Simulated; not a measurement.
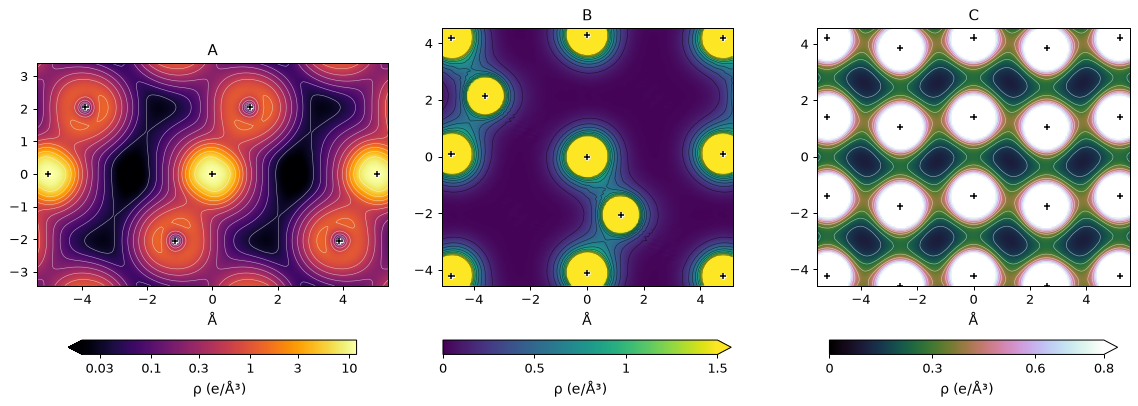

The valence pseudo-density of 3 systems, each on a plane through atoms (crosses mark nuclei in the plane).

The calculation used an electronic-structure code, Kohn-Sham DFT of a periodic cell, PBE0, built-in PAW.

System 1: PtS₂, the (110) plane of the conventional cell. Space group P-3m1; not relaxed (largest force 0.9 eV/Å); computed pressure about 7 GPa in this cell.

```
CELL_PARAMETERS angstrom
3.54320 0.00000 0.00000
-1.77160 3.06850 0.00000
0.00000 0.00000 5.03880
ATOMIC_POSITIONS crystal
Pt 0.00000 0.00000 0.00000
S 0.66667 0.33333 0.77300
S 0.33333 0.66667 0.22700
```

System 2: GeSe₂, the (11̄0) plane of the conventional cell. Space group I-42d; a cell that goes back to a database of computed crystals (as listed there, or changed since), not necessarily the ambient phase.

System 3: Ge, the (100) plane of the conventional cell. Space group Imma; a cell that goes back to a database of computed crystals (as listed there, or changed since), not necessarily the ambient phase; computed pressure about 4 GPa in this cell.

```
Ge
1.0
     4.88989    0.00000    0.00000
     0.00000    5.19350    0.00000
     0.00000    0.00000    2.81523
Ge
4
Direct
  0.00000 0.75000 0.06406
  0.50000 0.25000 0.56406
  0.00000 0.25000 0.93594
  0.50000 0.75000 0.43594
```

Match each panel to its system.

Answer. Panel A is system 1, PtS₂: the plane holds Pt and S. Pt–S (2.34 Å): the density is about 0.74 e/Å³ at the midpoint. Panel B is system 2, GeSe₂: the plane holds Se and Ge. Ge–Se (2.37 Å): ρ is about 0.62 e/Å³ halfway. Panel C is system 3, Ge: the plane holds Ge. Ge–Ge (2.62 Å): the density is about 0.37 e/Å³ at the midpoint.

Wall times: PBE0 single point (2 atoms), 17 s on 2 threads; PBE0 band structure (2 runs, 3 to 6 atoms), 2.7 to 3.7 min each on 2 threads, plus one NVIDIA H100 GPU for one of the runs. They ran on 2 threads of various AMD EPYC and Arm Neoverse processors, plus one NVIDIA H100 GPU for one of the runs. This isn't a like-for-like benchmark. The hosts were shared, so the times are rough. The program was a development build.
